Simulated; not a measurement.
**Geometry relaxation of AlN (part 2 of 3)**

AlN (slab, 24 atoms in the cell); DFT PBE+D3(BJ), scalar-relativistic, plane waves, PAW, no spin polarisation; cutoff 420 eV, 5×6×1 k-mesh, Gaussian smearing of 0.05 eV. The structure derives from an entry of the Crystallography Open Database. The input holds or restrains some coordinates. It belongs to a series of runs on one base structure; here: clean slab, lower half held.

Geometry of the input (Å; fractional positions):
```
6.2188  0.0000  0.0000
0.0000  4.9788  0.0000
0.0000  0.0000  23.2833
Al 0.5000  0.9984  0.3651
Al 0.0000  0.9984  0.3651
N  0.5000  0.6166  0.3651
N  0.0000  0.6166  0.3651
Al 0.7500  0.4984  0.4036
Al 0.2500  0.4984  0.4036
N  0.7500  0.1166  0.4036
N  0.2500  0.1166  0.4036
Al 0.7500  0.9984  0.4807
Al 0.2500  0.9984  0.4807
N  0.7500  0.6166  0.4807
N  0.2500  0.6166  0.4807
Al 0.0000  0.4984  0.5193
Al 0.5000  0.4984  0.5193
N  0.0000  0.1166  0.5193
N  0.5000  0.1166  0.5193
Al 0.0000  0.9984  0.5964
Al 0.5000  0.9984  0.5964
N  0.0000  0.6166  0.5964
N  0.5000  0.6166  0.5964
Al 0.2500  0.4984  0.6349
Al 0.7500  0.4984  0.6349
N  0.2500  0.1166  0.6349
N  0.7500  0.1166  0.6349
```

Log, continued:
```
SCF iter   1: F=—  HF=-11086.532224 eV  |F-HF|=—  |Δ(HF+E_count)|=         —  Δρ=2.34e-3  dr2=6.28e-2  ethr=5.74e-4  p=-0.073 e·Å  D=-1.84e-2 V/Å  ΔV_dip=0.43 eV  dr2_dipole=6.25e-4  V_vac-E_F(+/−)=4.63/4.20 eV  ⟨swp⟩=2.7  Hψ=1675  notcnv=0  defer=238
efield: sawtooth ramp at fractional position 0.9800 (handed on by an earlier solve), width 0.0400; the density the first Hamiltonian is built on has a dipole p = -0.073 e·Å; the dipole correction subtracts the counter field D = -1.84e-2 V/Å, which shifts the + side's vacuum level by +0.43 eV against the − side's; the planar-averaged density in the ramp window peaks in size at 2.3e-7 e/Å³
preconditioner: auto → Resta (q_TF=auto, 1.950 Å⁻¹)  ε∞=2.4  [insulator: Δε(μ)=1.498 eV  Ē_g=11.420 eV  σ=0.050 eV  W_gap=1.00  n_scr=98 (ndim 8)  ℏωp=13.6 eV  f_vac=0.579  D(μ)=0.00/eV (n_scr^D=0)  ε∞_Penn≈2.4  vacuum switching on, ρ_ref=9.5e-3 e/Å³]
SCF iter   2: F=—  HF=-11086.511431 eV  |F-HF|=—  |Δ(HF+E_count)|=   2.08e-2  Δρ=8.37e-4  dr2=6.85e-3  ethr=6.54e-5  p=-0.059 e·Å  D=-1.48e-2 V/Å  ΔV_dip=0.34 eV  dr2_dipole=1.25e-4  V_vac-E_F(+/−)=4.55/4.21 eV  ⟨swp⟩=2.1  Hψ=1450  notcnv=0  defer=240
SCF iter   3: F=—  HF=-11086.509852 eV  |F-HF|=—  |Δ(HF+E_count)|=   1.58e-3  Δρ=5.63e-4  dr2=2.33e-3  ethr=7.14e-6  p=-0.068 e·Å  D=-1.72e-2 V/Å  ΔV_dip=0.40 eV  dr2_dipole=4.47e-6  V_vac-E_F(+/−)=4.60/4.20 eV  ⟨swp⟩=2.8  Hψ=1175  notcnv=0  defer=240
SCF iter   4: F=—  HF=-11086.509455 eV  |F-HF|=—  |Δ(HF+E_count)|=   3.97e-4  Δρ=1.64e-4  dr2=2.00e-4  ethr=2.42e-6  p=-0.069 e·Å  D=-1.72e-2 V/Å  ΔV_dip=0.40 eV  dr2_dipole=7.17e-6  V_vac-E_F(+/−)=4.61/4.20 eV  ⟨swp⟩=2.0  Hψ=1131  notcnv=0  defer=240
SCF iter   5: F=-11086.509439 eV  HF=-11086.509451 eV  |F-HF|=1.22e-5  |Δ(HF+E_count)|=   3.72e-6  Δρ=6.10e-5  dr2=3.04e-5  ethr=1.04e-7  p=-0.071 e·Å  D=-1.79e-2 V/Å  ΔV_dip=0.42 eV  dr2_dipole=1.24e-7  V_vac-E_F(+/−)=4.62/4.20 eV  ⟨swp⟩=15.7  Hψ=6055  notcnv=0
SCF 4 converged in 5 iterations: F = -11086.509439 eV  dr2 = 3.04e-5
  greatest PAW one-centre occupation: 0.794 electrons in one spin orbital (limit 2), on the N atom at site 23 (counted from 0), in its partial waves of l = 0
relax step   4: F+E_penalty+E_count = -11086.50943866 eV  Δ(F+E_penalty+E_count) = -5.309e-2 eV  max|allowed force component| = 7.828e-2 eV/Å  Δτ_max = 0.0391 Å  (5 SCF iters, dr2 threshold 1.00e-4 eV, accepted)
SCF iter   1: F=—  HF=-11086.513053 eV  |F-HF|=—  |Δ(HF+E_count)|=         —  Δρ=5.20e-4  dr2=3.02e-3  ethr=5.85e-5  p=-0.071 e·Å  D=-1.79e-2 V/Å  ΔV_dip=0.42 eV  dr2_dipole=2.10e-4  V_vac-E_F(+/−)=4.62/4.21 eV  ⟨swp⟩=2.0  Hψ=1683  notcnv=0  defer=236
efield: sawtooth ramp at fractional position 0.9800 (handed on by an earlier solve), width 0.0400; the density the first Hamiltonian is built on has a dipole p = -0.071 e·Å; the dipole correction subtracts the counter field D = -1.79e-2 V/Å, which shifts the + side's vacuum level by +0.42 eV against the − side's; the planar-averaged density in the ramp window peaks in size at 1.9e-7 e/Å³
preconditioner: auto → Resta (q_TF=auto, 1.950 Å⁻¹)  ε∞=2.4  [insulator: Δε(μ)=1.496 eV  Ē_g=11.412 eV  σ=0.050 eV  W_gap=1.00  n_scr=98 (ndim 8)  ℏωp=13.6 eV  f_vac=0.579  D(μ)=0.00/eV (n_scr^D=0)  ε∞_Penn≈2.4  vacuum switching on, ρ_ref=9.4e-3 e/Å³]
SCF iter   2: F=—  HF=-11086.512034 eV  |F-HF|=—  |Δ(HF+E_count)|=   1.02e-3  Δρ=2.02e-4  dr2=3.33e-4  ethr=3.15e-6  p=-0.062 e·Å  D=-1.56e-2 V/Å  ΔV_dip=0.36 eV  dr2_dipole=9.70e-9  V_vac-E_F(+/−)=4.57/4.21 eV  ⟨swp⟩=2.4  Hψ=1483  notcnv=0  defer=236
SCF iter   3: F=—  HF=-11086.511931 eV  |F-HF|=—  |Δ(HF+E_count)|=   1.04e-4  Δρ=7.37e-5  dr2=3.70e-5  ethr=3.47e-7  p=-0.063 e·Å  D=-1.57e-2 V/Å  ΔV_dip=0.37 eV  dr2_dipole=1.89e-6  V_vac-E_F(+/−)=4.57/4.20 eV  ⟨swp⟩=2.0  Hψ=1124  notcnv=0  defer=236
SCF iter   4: F=—  HF=-11086.510854 eV  |F-HF|=—  |Δ(HF+E_count)|=   1.08e-3  Δρ=2.75e-5  dr2=4.19e-6  ethr=3.86e-8  p=-0.062 e·Å  D=-1.55e-2 V/Å  ΔV_dip=0.36 eV  dr2_dipole=2.08e-8  V_vac-E_F(+/−)=4.57/4.20 eV  ⟨swp⟩=2.1  Hψ=1194  notcnv=0  defer=236
SCF iter   5: F=—  HF=-11086.510854 eV  |F-HF|=—  |Δ(HF+E_count)|=   1.39e-7  Δρ=1.08e-5  dr2=8.12e-7  ethr=4.36e-9  p=-0.062 e·Å  D=-1.54e-2 V/Å  ΔV_dip=0.36 eV  dr2_dipole=2.91e-8  V_vac-E_F(+/−)=4.56/4.20 eV  ⟨swp⟩=2.7  Hψ=1289  notcnv=0  defer=236
SCF iter   6: F=-11086.510854 eV  HF=-11086.510854 eV  |F-HF|=2.04e-8  |Δ(HF+E_count)|=   3.76e-8  Δρ=3.09e-6  dr2=7.00e-8  ethr=1.04e-10  p=-0.062 e·Å  D=-1.55e-2 V/Å  ΔV_dip=0.36 eV  dr2_dipole=4.28e-9  V_vac-E_F(+/−)=4.56/4.20 eV  ⟨swp⟩=15.2  Hψ=5598  notcnv=0
SCF 5 converged in 6 iterations: F = -11086.510854 eV  dr2 = 7.00e-8
relax step   5: F+E_penalty+E_count = -11086.51085380 eV  Δ(F+E_penalty+E_count) = -1.415e-3 eV  max|allowed force component| = 7.856e-2 eV/Å  Δτ_max = 0.0099 Å  (6 SCF iters, accepted)
SCF iter   1: F=—  HF=-11086.512629 eV  |F-HF|=—  |Δ(HF+E_count)|=         —  Δρ=1.76e-4  dr2=3.17e-4  ethr=4.57e-6  p=-0.062 e·Å  D=-1.55e-2 V/Å  ΔV_dip=0.36 eV  dr2_dipole=2.33e-5  V_vac-E_F(+/−)=4.56/4.20 eV  ⟨swp⟩=2.0  Hψ=1709  notcnv=0  defer=189
efield: sawtooth ramp at fractional position 0.9800 (handed on by an earlier solve), width 0.0400; the density the first Hamiltonian is built on has a dipole p = -0.062 e·Å; the dipole correction subtracts the counter field D = -1.55e-2 V/Å, which shifts the + side's vacuum level by +0.36 eV against the − side's; the planar-averaged density in the ramp window peaks in size at 1.8e-7 e/Å³
preconditioner: auto → Resta (q_TF=auto, 1.950 Å⁻¹)  ε∞=2.4  [insulator: Δε(μ)=1.495 eV  Ē_g=11.406 eV  σ=0.050 eV  W_gap=1.00  n_scr=98 (ndim 8)  ℏωp=13.6 eV  f_vac=0.579  D(μ)=0.00/eV (n_scr^D=0)  ε∞_Penn≈2.4  vacuum switching on, ρ_ref=9.4e-3 e/Å³]
SCF iter   2: F=—  HF=-11086.512535 eV  |F-HF|=—  |Δ(HF+E_count)|=   9.36e-5  Δρ=7.70e-5  dr2=4.26e-5  ethr=3.30e-7  p=-0.065 e·Å  D=-1.62e-2 V/Å  ΔV_dip=0.38 eV  dr2_dipole=7.79e-8  V_vac-E_F(+/−)=4.58/4.20 eV  ⟨swp⟩=2.3  Hψ=1486  notcnv=0  defer=190
SCF iter   3: F=—  HF=-11086.511450 eV  |F-HF|=—  |Δ(HF+E_count)|=   1.09e-3  Δρ=3.64e-5  dr2=8.91e-6  ethr=4.44e-8  p=-0.065 e·Å  D=-1.63e-2 V/Å  ΔV_dip=0.38 eV  dr2_dipole=4.07e-7  V_vac-E_F(+/−)=4.58/4.20 eV  ⟨swp⟩=2.0  Hψ=1169  notcnv=0  defer=190
SCF iter   4: F=—  HF=-11086.511449 eV  |F-HF|=—  |Δ(HF+E_count)|=   7.45e-7  Δρ=1.54e-5  dr2=1.81e-6  ethr=9.28e-9  p=-0.065 e·Å  D=-1.64e-2 V/Å  ΔV_dip=0.38 eV  dr2_dipole=3.42e-8  V_vac-E_F(+/−)=4.59/4.20 eV  ⟨swp⟩=2.0  Hψ=1169  notcnv=0  defer=190
SCF iter   5: F=—  HF=-11086.511449 eV  |F-HF|=—  |Δ(HF+E_count)|=   7.79e-8  Δρ=4.99e-6  dr2=2.15e-7  ethr=1.88e-9  p=-0.065 e·Å  D=-1.64e-2 V/Å  ΔV_dip=0.38 eV  dr2_dipole=1.01e-8  V_vac-E_F(+/−)=4.59/4.20 eV  ⟨swp⟩=2.2  Hψ=1235  notcnv=0  defer=190
SCF iter   6: F=-11086.511449 eV  HF=-11086.511449 eV  |F-HF|=5.67e-9  |Δ(HF+E_count)|=   2.06e-8  Δρ=1.45e-6  dr2=1.39e-8  ethr=1.04e-10  p=-0.065 e·Å  D=-1.64e-2 V/Å  ΔV_dip=0.38 eV  dr2_dipole=5.22e-10  V_vac-E_F(+/−)=4.59/4.20 eV  ⟨swp⟩=14.6  Hψ=4677  notcnv=0
SCF 6 converged in 6 iterations: F = -11086.511449 eV  dr2 = 1.39e-8
relax step   6: F+E_penalty+E_count = -11086.51144881 eV  Δ(F+E_penalty+E_count) = -5.950e-4 eV  max|allowed force component| = 3.379e-3 eV/Å  Δτ_max = 0.0051 Å  (6 SCF iters, accepted)
```

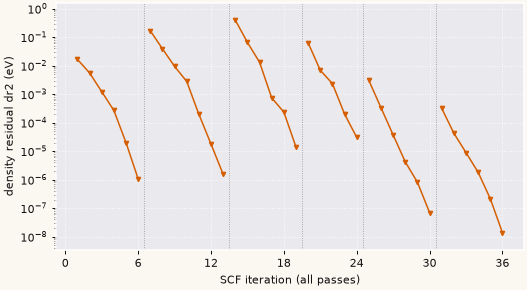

Convergence of the self-consistent field: density residual dr2 against the SCF iteration. The dotted lines part the SCF passes of the relaxation: geometry steps, rejected trials and re-solves on a re-selected basis. The 6 passes take 5 to 7 iterations each, 36 in all.

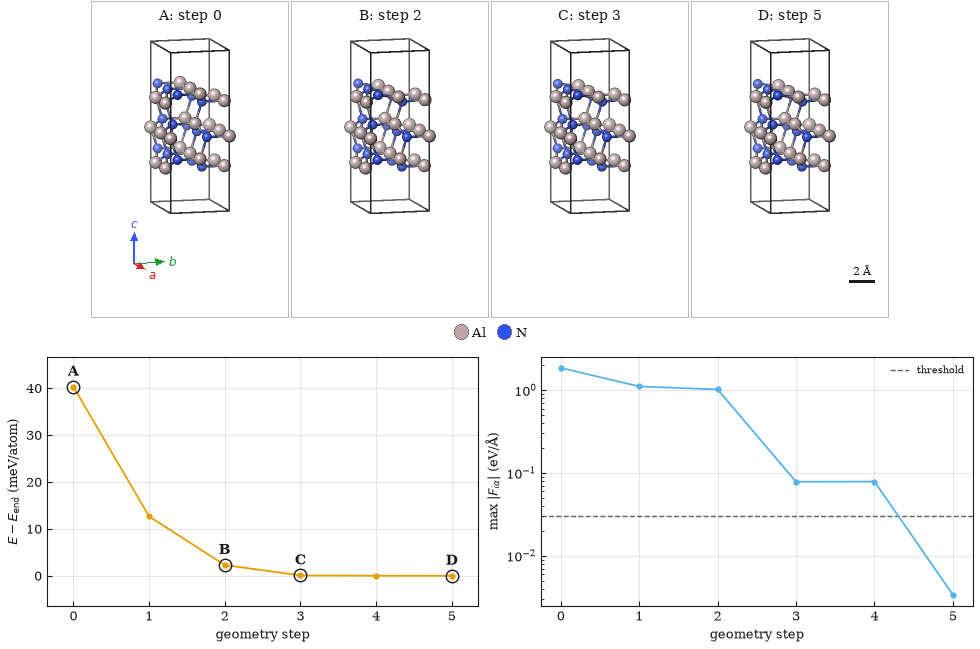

Frames of the restrained relaxation (ball-and-stick view of the cell of the calculation, with the vacuum cut short (origin shifted), seen slightly off an axis) above the curves, on which the letters mark them (the first geometry is step 0 here and step 1 in the log).

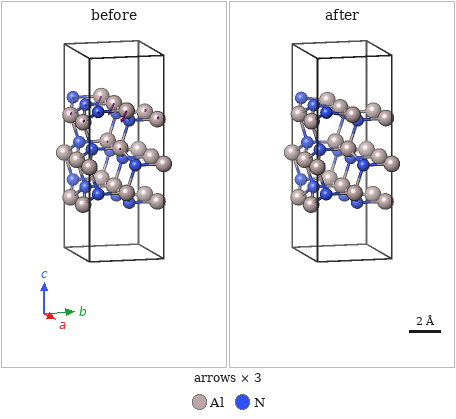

Before (left) and after (right) the restrained relaxation, at one scale (ball-and-stick view of the cell of the calculation, with the vacuum cut short (origin shifted), seen slightly off an axis). The pink arrows give the displacements, magnified 3 times. After 5 geometry steps the energy has fallen by 40.3 meV per atom. The largest force component left free by the constraints goes from 1.9 to 0.0034 eV/Å. The largest moves, 0.29 Å, are those of Al21 and Al22. By element the largest moves are Al 0.29 Å, N 0.05 Å. The lattice vectors keep their values. Distances before and after: Al21–N23 1.901 → 1.770 Å, N15–Al17 1.889 → 1.969 Å, Al13–N19 1.889 → 1.949 Å, Al17–N23 1.889 → 1.834 Å. Among the angles that change: Al13–N19–Al21 110.8° → 101.3°, N19–Al21–N23 108.1° → 116.4°, Al17–N19–Al21 108.1° → 113.2°. (Atoms are counted from 1 in the order of the input.)

```
SCF converged after 6 iterations
Free energy (F): -11086.511449 eV
Harris-Foulkes:  -11086.511449 eV  (|F-HF|=5.67e-9)
Internal energy: -11086.511449 eV  (E = F + TS)
E sigma→0 (E₀):  -11086.511449 eV
Fermi energy:    0.082104 eV
Dipole field:    D = -0.016438 V/Å  (p = -0.065490 e·Å, saw-weighted, corrected)
Work function:   Φ+ = 4.5863 eV   Φ− = 4.2036 eV
Levels:          The Fermi level and band energies are counted from a zero that moves with the ramp; work functions are not
--- Per-component energies (eV) ---
  E_band       = -595.769705
  E_kinetic    = 1894.071238
  E_local      = -48708.418816  (includes V_loc(G=0)·N_el)
  E_nonlocal   = 667.726463
  E_hartree    = 23556.402981
  E_xc         = -1213.831743
  E_vxc        = -1284.201073  (∫ρ·V_xc dr)
  E_paw        = -7140.575506  (= ΣΔE_a)
  E_vpaw       = -277.723827  (= ΣTr[D̂ρ^β])
  E_aug_tail   = 0.001149  (compensation charges beyond the density's cutoff)
  E_efield     = 0.000538  (sawtooth field / dipole correction)
  E_vefield    = -0.034237  (∫n·V_field dr)
  E_ewald      = 19862.940157
  E_disp       = -4.827910  (pairwise vdW)
  E_smearing   = -0.000000  (= −TS)
  E_closure    = 0.000000  (closes the sum)
  Σ components = -11086.511449   (vs F -11086.511449, Δ=0.00e0)
--- Forces (eV/Å), atoms counted from 1 ---
  atom   1  Al     0.00000000    -1.80909691     1.87573821
  atom   2  Al     0.00000000    -1.80909691     1.87573821
  atom   3  N      0.00000000     0.79936872     0.34935293
  atom   4  N      0.00000000     0.79936872     0.34935293
  atom   5  Al     0.00000000     1.01494369    -1.71898026
  atom   6  Al     0.00000000     1.01494369    -1.71898026
  atom   7  N      0.00000000     0.31891391    -1.31226365
  atom   8  N      0.00000000     0.31891391    -1.31226365
  atom   9  Al    -0.00000000    -0.31934224     0.36164169
  atom  10  Al    -0.00000000    -0.31934224     0.36164169
  atom  11  N      0.00000000    -0.00522174     0.44949211
  atom  12  N      0.00000000    -0.00522174     0.44949211
  atom  13  Al     0.00000000     0.00010651     0.00326167
  atom  14  Al     0.00000000     0.00010651     0.00326167
  atom  15  N     -0.00000000     0.00112848    -0.00256093
  atom  16  N     -0.00000000     0.00112848    -0.00256093
  atom  17  Al    -0.00000000    -0.00248735    -0.00080063
  atom  18  Al    -0.00000000    -0.00248735    -0.00080063
  atom  19  N     -0.00000000    -0.00084478    -0.00050673
  atom  20  N     -0.00000000    -0.00084478    -0.00050673
  atom  21  Al     0.00000000    -0.00069278    -0.00089909
  atom  22  Al     0.00000000    -0.00069278    -0.00089909
  atom  23  N      0.00000000     0.00328250    -0.00337872
  atom  24  N      0.00000000     0.00328250    -0.00337872
  max |Σ_I F_I| component: 1.93e-4 eV/Å
--- Band table (eV; the first three rows and the last of 12) ---
  k-point 0: bands = ["-16.2854", "-15.6288", "-14.8161", "-14.7892", "-14.7719", "-14.0891", "-13.9817", "-13.8259", "-13.3428", "-13.1286", "-12.9226", "-12.6659", "-6.9955", "-6.5076", "-6.3759", "-6.3309", "-6.0479", "-5.6119", "-5.6073", "-5.0358", "-4.9972", "-4.8772", "-4.8271", "-4.7563", "-4.4524", "-4.2484", "-4.2255", "-4.0333", "-3.3976", "-3.1819", "-3.1494", "-3.1279", "-2.9932", "-2.8840", "-2.8156", "-2.4268", "-2.4003", "-2.3034", "-2.2039", "-1.9627", "-1.8200", "-1.4888", "-1.2809", "-1.1732", "-1.1566", "-0.9722", "-0.8431", "-0.7106", "0.8299", "1.9961", "2.2886", "3.2307", "4.0467", "4.3642", "4.3760", "4.5988", "4.6892", "4.7394", "4.7620", "5.0540", "5.3081", "5.3683", "5.7883", "5.9105", "5.9696", "6.1076", "6.4120", "6.5222", "6.9318", "6.9931", "7.0921", "7.4741"]
  k-point 1: bands = ["-16.1892", "-15.5658", "-14.7769", "-14.7515", "-14.7409", "-14.2568", "-14.0219", "-13.8556", "-13.4339", "-13.1149", "-13.0046", "-12.6496", "-6.6882", "-6.6217", "-6.5184", "-6.4320", "-5.9799", "-5.9484", "-5.9204", "-5.3675", "-5.2700", "-5.0133", "-4.4521", "-4.2403", "-4.1681", "-4.0913", "-4.0408", "-4.0389", "-3.4848", "-3.3422", "-2.9569", "-2.8803", "-2.8092", "-2.5902", "-2.5890", "-2.4704", "-2.4118", "-2.3903", "-2.0749", "-1.9905", "-1.9062", "-1.8867", "-1.3238", "-1.2204", "-1.1026", "-0.9381", "-0.8737", "-0.7562", "1.0406", "2.1664", "2.1702", "3.0644", "4.1959", "4.2619", "4.3112", "4.6015", "4.6751", "4.7661", "4.8515", "4.9367", "5.3985", "5.4291", "5.6396", "5.8325", "5.8970", "6.0554", "6.4000", "6.8060", "6.8133", "6.8151", "7.3913", "7.6838"]
```

Cost: a run of the PBE+D3(BJ) relaxation behind this (24 atoms in its input) took 69 s on 4 threads of Intel Xeon Platinum 8488C (Sapphire Rapids), with a peak memory of 1.6 GiB. Launch command: `dft run input.yaml --threads 4 --pin off --max-ram 10240MiB --backend cpu --events-out ev --progress --plain --runs-dir out`. The host was shared with other jobs. The program was a development build.
